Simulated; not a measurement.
A series of calculations on Ga$_{2}$Cu

**1. Relaxation**

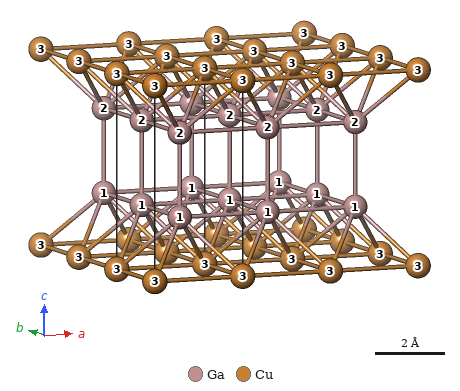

Starting structure of solid Ga2Cu (set up in P4/mmm). A ball-and-stick model of the cell of the calculation, repeated 3 × 3 × 1 with one cell outlined, seen slightly off an axis.

Theory: DFT PBEsol, scalar-relativistic, plane waves, PAW.

Input file:
```yaml
crystal:
  lattice:
    - [2.7878312956, 0.0, 0.0]
    - [0.0, 2.7878312956, 0.0]
    - [0.0, 0.0, 5.7637891157]
  atoms:
    - { symbol: Ga, position: [0.5, 0.5, 0.2838937843] }
    - { symbol: Ga, position: [0.5, 0.5, 0.7161062157] }
    - { symbol: Cu, position: [0.0, 0.0, 0.0] }
basis:
  ecutwfc: 420
kpoints:
  mp_grid: { grid: [16, 16, 8] }
hamiltonian:
  xc: pbesol
scf:
  occupations: { method: gaussian, width: 0.1 }
output:
  forces: true
  stress: true
  eigenvalues: true
relax:
  adjacent_minimum: "off"
  f_tol: 0.005
  max_steps: 80
  cell: { stress_tol: 0.05 }
```

Q: Predict the outcome.

A: After 2 accepted moves (3 points after the start) the energy has fallen by 1.7 meV per cell of the calculation. The largest force component goes from 0.022 to 0.00085 eV/Å. The pressure goes from 0.67 to −0.01 GPa. The SCF was repeated once at an unchanged geometry on a basis and grid sized afresh for the cell, which shifted the energy by 0.1 meV per cell of the calculation at most. No atom moves by more than 0.005 Å relative to the cell. Cell: a = b 2.788 → 2.804 Å (+0.6 %), c 5.764 → 5.743 Å (−0.4 %). Volume +0.8 %. Near-neighbour distances that change, for instance: Ga1–Ga1 2.788 → 2.804 Å, Cu3–Cu3 2.788 → 2.804 Å. The space group stays P4/mmm (No. 123).

**2. Relaxation**

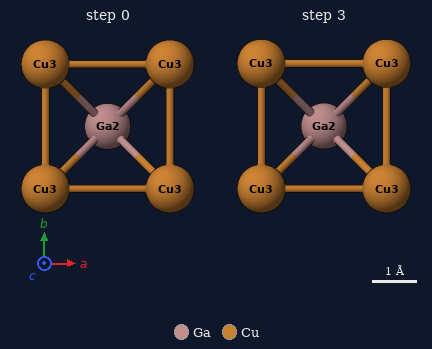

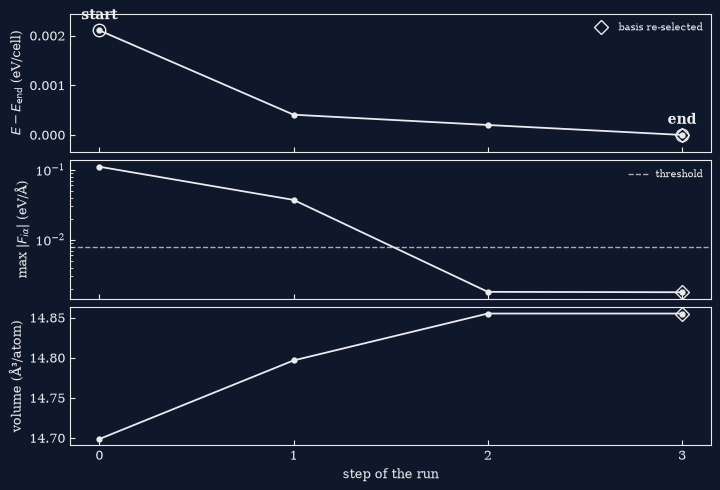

First and last geometry of a relaxation of a crystal of Ga2Cu (set up in P4/mmm), with the history of the run. Style: ball-and-stick. Shown: the cell of the calculation, along the c axis.

Case: uniaxial strain along c of -4.5 %; a, b and atoms relaxed.

All numbers below come from DFT PBEsol, scalar-relativistic, plane waves, PAW. Settings: plane-wave cutoff 420 eV; k-point mesh 16 × 16 × 8; occupations gaussian; smearing width 0.1 eV; no spin polarisation; cell relaxed at fixed c, angles; force threshold 0.008 eV/Å; at most 40 steps.

Q: Did the run converge, and what did it change?

A: It converged. The energy falls by 2.1 meV per cell of the calculation in 2 accepted moves (3 points after the start). The largest force component goes from 0.11 to 0.0018 eV/Å. The pressure goes from 3.35 to 2.42 GPa. The SCF was repeated once at an unchanged geometry on a basis and grid sized afresh for the cell, which shifted the energy by 0.2 meV per cell of the calculation at most. The largest moves relative to the cell, 0.010 Å, are those of Ga atoms. Cu stays in place. Cell: a = b 2.836 → 2.851 Å (+0.5 %), c unchanged at 5.484 Å. Volume +1.1 %. Near-neighbour distances that change, for instance: Ga–Ga 2.406 → 2.425 Å, Cu–Cu 2.836 → 2.851 Å. The space group stays P4/mmm (No. 123).

**3. A change**

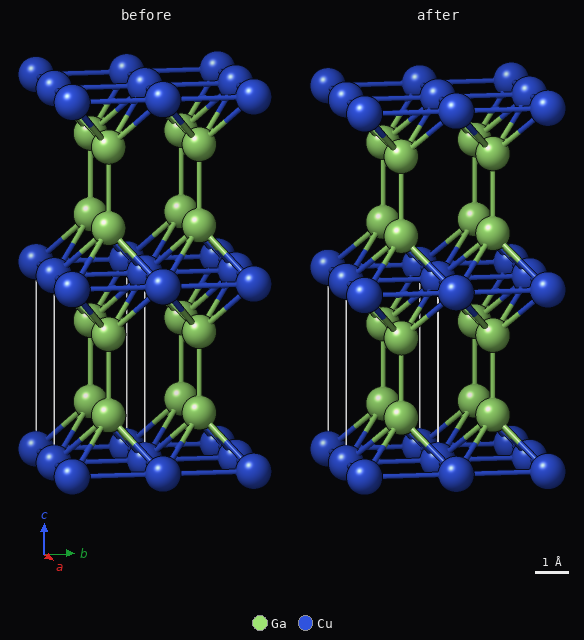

Left: crystalline Ga$_{2}$Cu (set up in P4/mmm). Right: the same structure after one change, at the same scale. The picture is a ball-and-stick view of the cell of the calculation, repeated 2 × 2 × 2 with one cell outlined, seen slightly off an axis.

Method: DFT PBEsol, scalar-relativistic, plane waves, PAW. Set-up: plane-wave cutoff 420 eV; k-point mesh 16 × 16 × 8; occupations gaussian; smearing width 0.1 eV; no spin polarisation.

Question: Which change leads from the left to the right?

Answer: Uniaxial strain along c, −3.0 %, is applied. The a and b axes and the atoms are relaxed.

Question: What does the change do?

Answer: Energy change: +7.1 meV per atom. The pressure goes from 0.0 to 1.7 GPa. The principal stresses (compression positive) are 5.1 GPa along c and none across it. The volume changes by −1.1 %, with a = b 2.804 → 2.832 Å (+1.0 %), c 5.743 → 5.570 Å (−3.0 %). The largest moves relative to the cell, 0.015 Å, are those of Ga atoms. Cu stays in place. Among the bonded contacts that change: Ga–Ga 2.489 → 2.444 Å, Cu–Cu 2.804 → 2.832 Å, Cu–Ga 2.565 → 2.540 Å. The space group stays P4/mmm (No. 123).

Wall-clock times with 3 atoms in the input, where recorded: PBEsol single point, 11 s; PBEsol cell relaxation (3 runs), 59 s to 1.9 min each. They ran on one thread of Arm Neoverse V2 (where recorded). This isn't a like-for-like benchmark. Some hosts were shared, so the times are rough. The program was a development build.
